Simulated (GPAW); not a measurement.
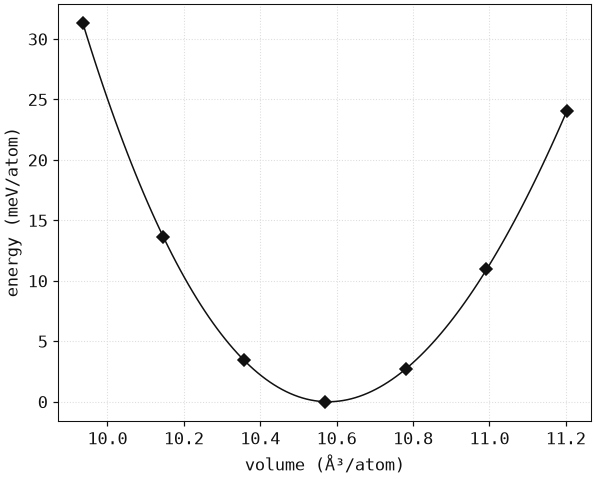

The picture above shows the energy against volume for LiTaO₃, space group R3c (No. 161).

Structure:
```
CELL_PARAMETERS angstrom
2.57700 1.48783 4.59433
-2.57700 1.48783 4.59433
0.00000 -2.97566 4.59433
ATOMIC_POSITIONS crystal
Ta 0.49910 0.49910 0.49910
Ta 0.99910 0.99910 0.99910
O 0.13630 0.77357 0.38073
O 0.77357 0.38073 0.13630
O 0.38073 0.13630 0.77357
O 0.88073 0.27357 0.63630
O 0.63630 0.88073 0.27357
O 0.27357 0.63630 0.88073
Li 0.21920 0.21920 0.21920
Li 0.71920 0.71920 0.71920
```

Computed with GPAW 26.7.0: PAW DFT in plane waves, on a grid or in atomic orbitals, no spin polarisation; energies at scaled volumes of the given cell, shape and fractions fixed, counted from the fit's minimum, third-order Birch-Murnaghan fit. Level: PBEsol.

- k mesh: 4×4×4
- occupations: Fermi–Dirac
- smearing width: 0.05 eV
- potentials: PAW data sets made by gpaw setup for the functional
- wave cutoff: 800 eV
- program settings: basis pw

From this curve and the settings, what does the calculation give for the pressure at the same points?

The pressure falls from 16.36 GPa at volume 9.94 Å³/atom to −11.83 GPa at 11.20 Å³/atom, and changes sign near 10.57 Å³/atom.

```
volume (Å³/atom)  pressure (GPa)
            9.94           16.36
           10.15           10.33
           10.36            4.91
           10.57            0.04
           10.78           -4.34
           10.99           -8.29
           11.20          -11.83
```

Keep in mind: the atomic fractions, and in a volume scan the shape, are frozen while scaling, which makes layered, chain and framework solids too stiff.

Cost: a run of the PBEsol equation of state behind this (10 atoms in its input) needed 6.8 min on one thread of Intel Xeon 6975P-C (Granite Rapids). The host was shared with other jobs.
